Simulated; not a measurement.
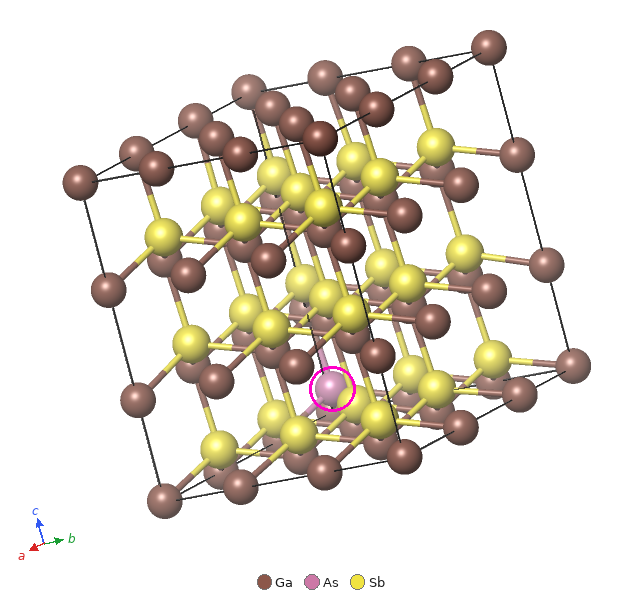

Drawn in the ball-and-stick manner and seen slightly off an axis. Lines trace the edges of the simulation cell.

The composition is Ga27Sb26As.

**Describe the coordination of Sb.**

Each Sb has four Ga in a tetrahedral arrangement.

**Name the atom inside the ring and give its neighbours.**

It is the only arsenic atom in the cell, bonded to four Ga in a tetrahedral arrangement.

**What kind of network do the bonds form?**

The bonds build a three-dimensional framework.

The initial geometry was a structure as deposited in the Crystallography Open Database, repeated into a supercell with a point defect put in. The atoms were relaxed in a fixed cell with the program, DFT, PBE, plane-wave PAW, scalar-relativistic.

Time and hardware: the run behind this (54 atoms in its input) took 4.7 min on 4 threads of Arm Neoverse V2, with a peak memory of 7.4 GiB. The host was shared with other jobs. The program was a development build.
